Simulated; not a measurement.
**Two runs on NiSi**

System: NiSi (Pmmn, 4 atoms in the cell).
Method of the first run: DFT, PBEsol, plane waves, PAW, no spin polarisation.

The structure derives from an entry of the Crystallography Open Database. Text and figures count atoms from 1; the logs count them from 0 in places.

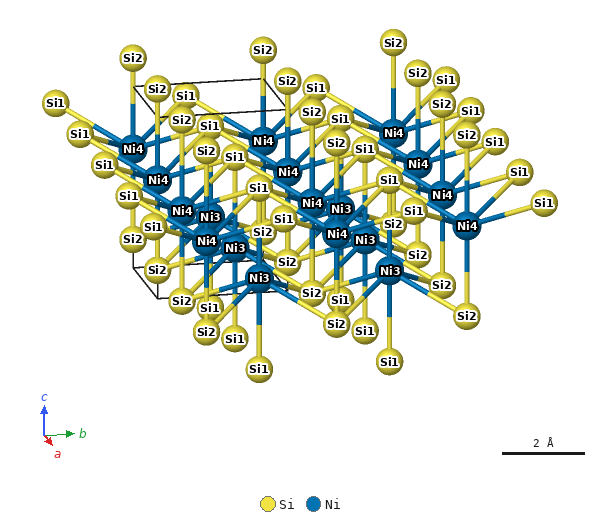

The structure (ball-and-stick view of the cell of the calculation, repeated 3 × 2 × 1, seen slightly off an axis; bonded neighbours outside the cell are drawn too; atoms are numbered from 1 in the order of the input). An atom can appear more than once, as a periodic image. Near neighbours in the periodic cell (some may lie outside the picture): Si has 6 Ni at 2.31 to 2.33 Å; Ni has 6 Si at 2.31 to 2.33 Å.

### Input file, the first run
```yaml
crystal:
  lattice:
    - [2.8150489724, 0.0, 0.0]
    - [0.0, 3.2701838507, 0.0]
    - [0.0, 0.0, 4.6279721119]
  atoms:
    - { symbol: Si, position: [0.5, 0.5, 0.8434081271] }
    - { symbol: Si, position: [0.0, 0.0, 0.1565918729] }
    - { symbol: Ni, position: [0.5, 0.5, 0.3447117868] }
    - { symbol: Ni, position: [0.0, 0.0, 0.6552882132] }
basis:
  ecutwfc: 420
kpoints:
  mp_grid: { grid: [14, 12, 10] }
hamiltonian:
  xc: pbesol
scf:
  occupations: { method: gaussian, width: 0.1 }
  algorithm: density_mixing
output:
  forces: true
  eigenvalues: true
  stress: true
```

Launched with:
```bash
dft run input.yaml --threads 1 --pin off --max-ram 2560MiB --backend cpu --events-out ev --progress --plain --runs-dir out
```

Hardware: 1 thread of Arm Neoverse V1, 24 GiB of memory available, shared host.

### Output, shortened to warnings, some set-up lines, iterations and results (the first run)
```
Basis set: ecut = 420 eV, 837 PW (Γ), exchange–correlation on 40×48×64 points (8 copies of the dense FFT grid, shifted against one another)
Symmetry: 8 space group operations
k-points: 336 of 1680
Initial density: superposition of atomic densities (neutral atoms: chi_scale 0, normalization atom), corrected by the library's trained network
[...]
SCF iter   1: F=—  HF=-12855.032877 eV  |F-HF|=—  |Δ(HF+E_count)|=         —  Δρ=1.35e-2  dr2=3.77e-2  ethr=1.77e-3  ⟨swp⟩=5.3  Hψ=38084  notcnv=0
SCF iter   2: F=—  HF=-12855.025240 eV  |F-HF|=—  |Δ(HF+E_count)|=   7.64e-3  Δρ=3.41e-3  dr2=4.10e-3  ethr=8.57e-5  ⟨swp⟩=2.5  Hψ=18697  notcnv=0  defer=184
SCF iter   3: F=—  HF=-12855.024405 eV  |F-HF|=—  |Δ(HF+E_count)|=   8.36e-4  Δρ=1.28e-3  dr2=1.15e-3  ethr=9.33e-6  ⟨swp⟩=1.3  Hψ=9912  notcnv=0  defer=184
SCF iter   4: F=—  HF=-12855.024070 eV  |F-HF|=—  |Δ(HF+E_count)|=   3.35e-4  Δρ=3.25e-4  dr2=6.82e-5  ethr=2.62e-6  ⟨swp⟩=2.0  Hψ=12333  notcnv=0  defer=184
SCF iter   5: F=—  HF=-12855.024053 eV  |F-HF|=—  |Δ(HF+E_count)|=   1.65e-5  Δρ=1.04e-4  dr2=6.44e-6  ethr=1.55e-7  ⟨swp⟩=2.4  Hψ=13327  notcnv=0  defer=184
SCF iter   6: F=—  HF=-12855.024052 eV  |F-HF|=—  |Δ(HF+E_count)|=   7.65e-7  Δρ=2.03e-5  dr2=1.04e-7  ethr=1.46e-8  ⟨swp⟩=2.3  Hψ=12749  notcnv=0  defer=185
SCF iter   7: F=-12855.024052 eV  HF=-12855.024052 eV  |F-HF|=5.07e-9  |Δ(HF+E_count)|=   7.81e-9  Δρ=6.12e-6  dr2=1.27e-8  ethr=2.27e-10  ⟨swp⟩=7.1  Hψ=38205  notcnv=0
SCF 1 converged in 7 iterations: F = -12855.024052 eV  dr2 = 1.27e-8
SCF converged after 7 iterations
Free energy (F): -12855.024052 eV
Harris-Foulkes:  -12855.024052 eV  (|F-HF|=5.07e-9)
Internal energy: -12855.019801 eV  (E = F + TS)
E sigma→0 (E₀):  -12855.021927 eV
Entropy (-TS):   -0.004251 eV (-1.063 meV/atom)
Fermi energy:    17.414903 eV
--- Per-component energies (eV) ---
  E_band       = -548.669249
  E_kinetic    = 665.660481
  E_local      = -8736.592403  (includes V_loc(G=0)·N_el)
  E_nonlocal   = 1322.914641
  E_hartree    = 3788.603164
  E_xc         = -287.024343
  E_vxc        = -323.812503  (∫ρ·V_xc dr)
  E_paw        = -4188.788974  (= ΣΔE_a)
  E_vpaw       = -1054.046022  (= ΣTr[D̂ρ^β])
  E_aug_tail   = 0.000962  (compensation charges beyond the density's cutoff)
  E_ewald      = -5420.251029
  E_core_change = 0.457699  (= ΣΔE_core)
  E_smearing   = -0.004251  (= −TS)
  E_closure    = -0.000000  (closes the sum)
  Σ components = -12855.024052   (vs F -12855.024052, Δ=0.00e0)
--- Forces (eV/Å), atoms counted from 1 ---
  atom   1  Si    -0.00000000     0.00000000     0.00022785
  atom   2  Si     0.00000000     0.00000000    -0.00022785
  atom   3  Ni    -0.00000000     0.00000000    -0.00012961
  atom   4  Ni     0.00000000     0.00000000     0.00012961
  max |Σ_I F_I| component: 0.00e0 eV/Å
--- Stress (GPa, compression-positive) ---
       11.994772       0.000000       0.000000
        0.000000      12.003083       0.000000
        0.000000       0.000000      11.998568
  P = ⅓ Tr σ = 11.9988 GPa (119.988 kbar)
```

For the second run the input was changed thus:
```diff
-    - [2.8150489724, 0.0, 0.0]
-    - [0.0, 3.2701838507, 0.0]
-    - [0.0, 0.0, 4.6279721119]
+    - [2.9279063675, 0.0, 0.0]
+    - [0.0, 3.2481540118, 0.0]
+    - [0.0, 0.0, 4.6573017745]
-    - { symbol: Si, position: [0.5, 0.5, 0.8434081271] }
-    - { symbol: Si, position: [0.0, 0.0, 0.1565918729] }
-    - { symbol: Ni, position: [0.5, 0.5, 0.3447117868] }
-    - { symbol: Ni, position: [0.0, 0.0, 0.6552882132] }
+    - { symbol: Si, position: [0.5, 0.5, 0.8428433657] }
+    - { symbol: Si, position: [0.0, 0.0, 0.1571566343] }
+    - { symbol: Ni, position: [0.5, 0.5, 0.3437489125] }
+    - { symbol: Ni, position: [0.0, 0.0, 0.6562510875] }
-  xc: pbesol
+  xc: revpbe
-  algorithm: density_mixing
```

Predict how the results change.

The total energies belong to different methods, so their difference says nothing on which is more stable or more accurate. The pressure goes from 12.00 to 13.64 GPa. The largest force goes from 0.000 to 0.195 eV/Å. The volume per atom goes from 10.65 to 11.07 Å³. The functional changes from PBEsol to revPBE. The number of SCF iterations is the same. The plane waves at Γ go from 837 to 881.

### Output, shortened to warnings, some set-up lines, iterations and results (the second run)
```
Basis set: ecut = 420 eV, 881 PW (Γ), exchange–correlation on 40×48×64 points (8 copies of the dense FFT grid, shifted against one another)
Symmetry: 8 space group operations
k-points: 336 of 1680
Initial density: superposition of atomic densities (neutral atoms: chi_scale 0, normalization atom), corrected by the library's trained network
[...]
SCF iter   1: F=—  HF=-12964.246962 eV  |F-HF|=—  |Δ(HF+E_count)|=         —  Δρ=8.22e-3  dr2=1.75e-2  ethr=1.77e-3  ⟨swp⟩=5.3  Hψ=38025  notcnv=0
SCF iter   2: F=—  HF=-12964.244895 eV  |F-HF|=—  |Δ(HF+E_count)|=   2.07e-3  Δρ=2.73e-3  dr2=2.14e-3  ethr=3.98e-5  ⟨swp⟩=2.1  Hψ=15579  notcnv=0
SCF iter   3: F=—  HF=-12964.244496 eV  |F-HF|=—  |Δ(HF+E_count)|=   3.98e-4  Δρ=1.13e-3  dr2=5.61e-4  ethr=4.86e-6  ⟨swp⟩=1.8  Hψ=12304  notcnv=0
SCF iter   4: F=—  HF=-12964.244396 eV  |F-HF|=—  |Δ(HF+E_count)|=   1.00e-4  Δρ=2.53e-4  dr2=3.01e-5  ethr=1.28e-6  ⟨swp⟩=2.5  Hψ=13204  notcnv=0
SCF iter   5: F=—  HF=-12964.244380 eV  |F-HF|=—  |Δ(HF+E_count)|=   1.59e-5  Δρ=4.98e-5  dr2=7.27e-7  ethr=6.85e-8  ⟨swp⟩=2.0  Hψ=12999  notcnv=0
SCF iter   6: F=—  HF=-12964.244380 eV  |F-HF|=—  |Δ(HF+E_count)|=   4.46e-8  Δρ=2.12e-5  dr2=1.57e-7  ethr=2.27e-10  ⟨swp⟩=7.7  Hψ=46156  notcnv=0
SCF iter   7: F=-12964.244380 eV  HF=-12964.244380 eV  |F-HF|=1.27e-8  |Δ(HF+E_count)|=   1.20e-8  Δρ=5.21e-6  dr2=9.92e-9  ethr=2.27e-10  ⟨swp⟩=4.0  Hψ=29091  notcnv=0
SCF 1 converged in 7 iterations: F = -12964.244380 eV  dr2 = 9.92e-9
SCF converged after 7 iterations
Free energy (F): -12964.244380 eV
Harris-Foulkes:  -12964.244380 eV  (|F-HF|=1.27e-8)
Internal energy: -12964.238389 eV  (E = F + TS)
E sigma→0 (E₀):  -12964.241385 eV
Entropy (-TS):   -0.005991 eV (-1.498 meV/atom)
Fermi energy:    16.802102 eV
--- Per-component energies (eV) ---
  E_band       = -573.547234
  E_kinetic    = 660.920814
  E_local      = -8821.387645  (includes V_loc(G=0)·N_el)
  E_nonlocal   = 1319.456889
  E_hartree    = 3822.951852
  E_xc         = -286.856826
  E_vxc        = -321.156179  (∫ρ·V_xc dr)
  E_paw        = -4297.884340  (= ΣΔE_a)
  E_vpaw       = -1057.275525  (= ΣTr[D̂ρ^β])
  E_aug_tail   = 0.001157  (compensation charges beyond the density's cutoff)
  E_ewald      = -5361.339396
  E_core_change = -0.100895  (= ΣΔE_core)
  E_smearing   = -0.005991  (= −TS)
  E_closure    = 0.000000  (closes the sum)
  Σ components = -12964.244380   (vs F -12964.244380, Δ=0.00e0)
--- Forces (eV/Å), atoms counted from 1 ---
  atom   1  Si    -0.00000000     0.00000000     0.19497904
  atom   2  Si     0.00000000     0.00000000    -0.19497904
  atom   3  Ni    -0.00000000     0.00000000     0.01330204
  atom   4  Ni     0.00000000     0.00000000    -0.01330204
  max |Σ_I F_I| component: 0.00e0 eV/Å
--- Stress (GPa, compression-positive) ---
       12.901833       0.000000       0.000000
        0.000000      13.460415       0.000000
        0.000000       0.000000      14.564311
  P = ⅓ Tr σ = 13.6422 GPa (136.422 kbar)
```

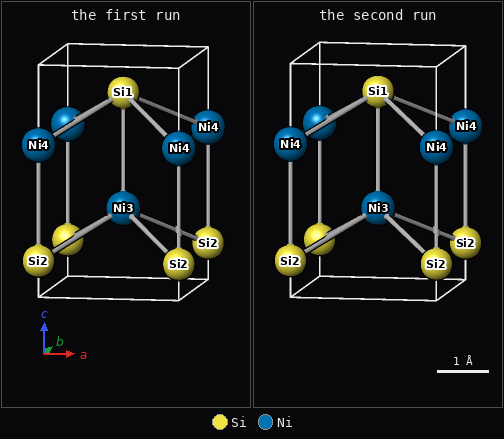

The two input geometries at one scale (ball-and-stick view of the cell of the calculation, seen slightly off an axis). The largest moves relative to the cell, 0.004 Å, are those of Ni3 and Ni4. By element the largest moves are Ni 0.004 Å, Si 0.003 Å. (The mean shift of all atoms is removed.) The volume changes by +4.0 %, with a 2.815 → 2.928 Å (+4.0 %), b 3.270 → 3.248 Å (−0.7 %), c 4.628 → 4.657 Å (+0.6 %). Among the contacts that change: Si1–Ni4 2.327 → 2.353 Å, Si1–Ni3 2.308 → 2.324 Å.

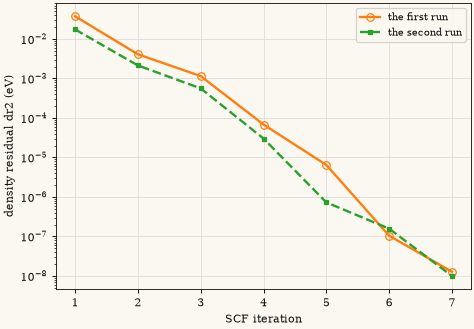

Convergence of the two runs: density residual dr2 against the SCF iteration. The first run takes 7 iterations in all, and the second run takes 7.

### The two runs side by side

| quantity | the first run | the second run |
| --- | --- | --- |
| outcome | converged | converged |
| free energy per atom (eV) | −3213.7560 | −3241.0611 |
| energy per atom, smearing taken to zero (eV) | −3213.7555 | −3241.0603 |
| gap on the mesh (eV) | 0.00 | 0.00 |
| pressure (GPa) | 12.00 | 13.64 |
| volume per atom (Å³) | 10.65 | 11.07 |
| largest force (eV/Å) | 0.000 | 0.195 |
| SCF iterations | 7 | 7 |
| irreducible k-points | 336 | 336 |
| plane waves at Γ | 837 | 881 |
| wall time (shared host) | 21 s | 23 s |

For both runs: The run has no spin polarisation, so a magnetic state may lie lower. For the first run: The cell is under a pressure of 12.0 GPa at this level, so it is not at its equilibrium volume. For the second run: The cell is under a pressure of 13.6 GPa at this level, so it is not at its equilibrium volume.
